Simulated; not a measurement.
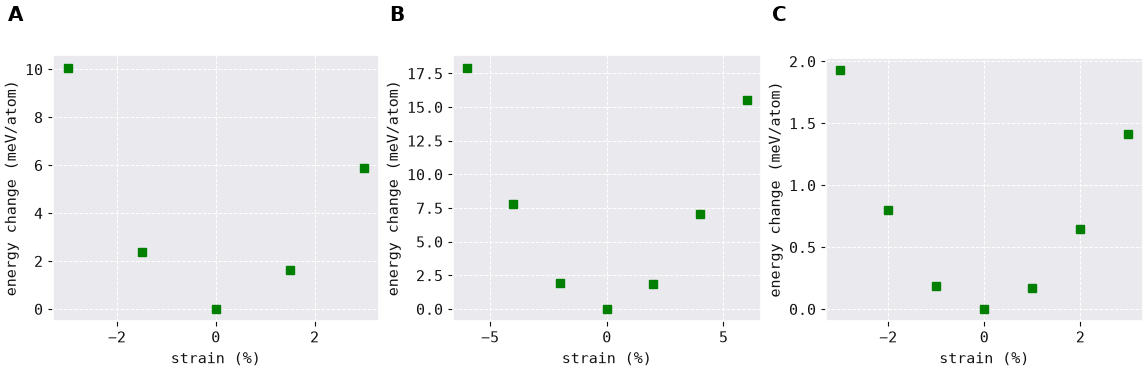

Each panel shows the energy change against strain for one of these solids: CuPd, Pm-3m (No. 221), 13.2 Å³/atom, strain kind uniaxial c; SrC₂, I4/mmm (No. 139), 19.1 Å³/atom, strain kind uniaxial a; ZrGeSe, P4/nmm (No. 129), 19.3 Å³/atom, strain kind clamped c.

Method: energy, stress and cell of a relaxed crystal along a series of strains, atoms and what the cell freedom names relaxed within the symmetry; stress is positive in compression; plane waves with PAW datasets, Γ-centred k mesh; energies extrapolated to zero smearing. Level: r2SCAN, no spin polarisation.

Question: Which panel belongs to which solid?

Answer: A is ZrGeSe (energy change from 0.00 meV/atom to 10.07 meV/atom); B is SrC₂ (energy change from 0.00 meV/atom to 17.93 meV/atom); C is CuPd (energy change from 0.00 meV/atom to 1.93 meV/atom).

Time and hardware: 19 timed runs behind this (inputs of 2 to 6 atoms) needed 17 s to 8.6 min of wall time each (median 4.7 min), on one thread of Arm Neoverse N1 or Arm Neoverse V1. The hosts were shared with other jobs. The program was a development build.
